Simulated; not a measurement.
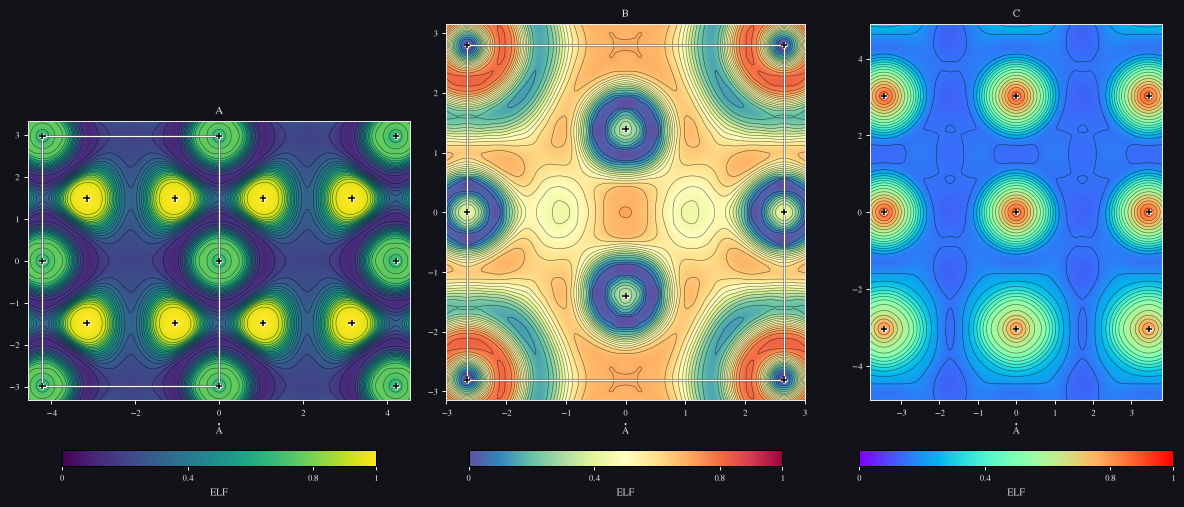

The ELF of 3 systems, each on a plane through atoms (crosses mark nuclei in the plane).

Computed with DFT PBE, scalar-relativistic, plane waves, PAW.

System 1: Ag$_{2}$Au, the (100) plane of the conventional cell. Space group I4/mmm; a cell that goes back to a database of computed crystals (as listed there, or changed since), not necessarily the ambient phase; computed without spin polarisation.

```xyz
6
Lattice="3.4479 0.0000 0.0000 0.0000 3.4479 0.0000 0.0000 0.0000 9.0974" Properties=species:S:1:pos:R:3 pbc="T T T"
Ag    1.7240    1.7240    3.0338
Ag    0.0000    0.0000    7.5825
Ag    0.0000    0.0000    1.5149
Ag    1.7240    1.7240    6.0636
Au    1.7240    1.7240    0.0000
Au    0.0000    0.0000    4.5487
```

System 2: ZrAl$_{3}$, the (100) plane of the calculation cell. Space group I4/mmm; a cell that goes back to a database of computed crystals (as listed there, or changed since), not necessarily the ambient phase.

System 3: VH$_{2}$, the (011) plane of the conventional cell. Space group Fm-3m; computed without spin polarisation.

Q: Match each panel to its system.

A: Panel A is system 3, VH$_{2}$: the plane holds V and H. V–H (1.82 Å): the ELF climbs to about 1 towards the hydrogen. Panel B is system 2, ZrAl$_{3}$: the plane holds Zr and Al. Al–Al (2.80 Å): the ELF peaks at about 0.70 between the atoms. Panel C is system 1, Ag$_{2}$Au: the plane holds Ag and Au. Ag–Ag (3.03 Å): the ELF is about 0.15 at the midpoint (no localised pair shows between them).

Timing: 3 timed runs behind this (PBE cell relaxation; inputs of 3 to 8 atoms) took 5.8 s to 4.3 min of wall time each, on 1 to 2 threads of various AMD EPYC, Arm Neoverse and Intel Xeon processors. Launch command of the longest: `dft run input.yaml --threads 1 --pin off --max-ram 2560MiB --backend cpu --events-out ev --progress --plain --runs-dir out`. The hosts were shared with other jobs. The program was a development build.
